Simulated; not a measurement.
System: MgF₂, space group P4_2/mnm (No. 136).

The given structure:
```
CELL_PARAMETERS angstrom
4.62130 0.00000 0.00000
0.00000 4.62130 0.00000
0.00000 0.00000 3.01590
ATOMIC_POSITIONS crystal
Mg 0.00000 0.00000 0.00000
Mg 0.50000 0.50000 0.50000
F 0.30280 0.30280 0.00000
F 0.19720 0.80280 0.50000
F 0.69720 0.69720 0.00000
F 0.80280 0.19720 0.50000
```

One of the inputs:
```
crystal:
  lattice:
    - [4.6366532689, 0.0, 0.0]
    - [0.0, 4.6366532689, 0.0]
    - [0.0, 0.0, 3.0259196749]
  atoms:
    - { symbol: Mg, position: [0.0, 0.0, 0.0] }
    - { symbol: Mg, position: [0.5, 0.5, 0.5] }
    - { symbol: F, position: [0.3028, 0.3028, 0.0] }
    - { symbol: F, position: [0.1972, 0.8028, 0.5] }
    - { symbol: F, position: [0.6972, 0.6972, 0.0] }
    - { symbol: F, position: [0.8028, 0.1972, 0.5] }
kpoints:
  mp_grid: { grid: [5, 5, 7] }
scf:
  occupations: { method: fermi_dirac, width: 0.02 }
hamiltonian:
  xc: pbe
  pseudopotentials: { kind: all_electron, datasets: crystal }
output:
  forces: true
  stress: true
  eigenvalues: true
  efg: { contact_densities: true }
```

Launched with:
```bash
dft run input.yaml --threads 2 --pin off --max-ram 6144MiB --backend cpu --events-out ev --progress --plain --runs-dir out
```

Computed with an electronic-structure code: periodic Kohn-Sham DFT of a crystal at fixed atoms, scaled to the stated factor times the given cell; pressure positive in compression. Level: PBE.

- method: all-electron PAW
- relativity: scalar
- k mesh: 5×5×7
- occupations: Fermi–Dirac
- smearing width: 0.02 eV
- nucleus: Gaussian

V(given) is 10.73 Å³/atom.

Describe the result: the pressure and largest field gradient Vzz against V/V(given). The V/V(given) takes the values 0.94, 0.98, 1.01, 1.04.

The pressure falls from 14.6 GPa at V/V(given) 0.94 to 1.9 GPa at 1.04. The largest field gradient Vzz falls from −4.439 1e21 V/m² at V/V(given) 0.94 to −5.045 1e21 V/m² at 1.04.

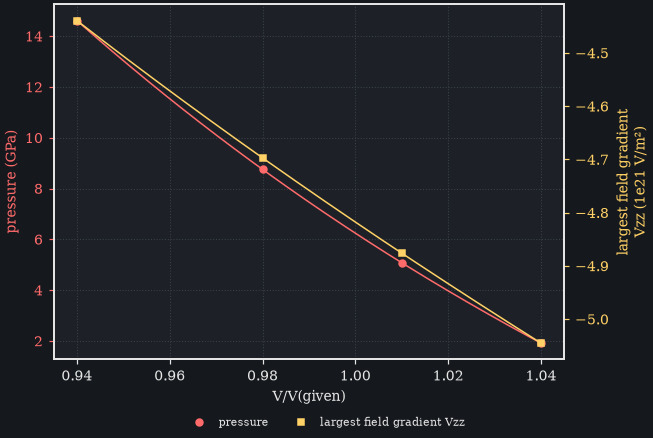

Keep in mind: the volumes run don't bracket the minimum of the energy, so any equilibrium value is extrapolated; the atomic fractions, and in a volume scan the shape, are frozen while scaling, which makes layered, chain and framework solids too stiff.

Run times: 4 timed runs behind this (inputs of 6 atoms) took 8.1 to 10 s of wall time each, on 2 threads of Intel Xeon Platinum 8375C (Ice Lake). The hosts were shared with other jobs. The program was a development build.
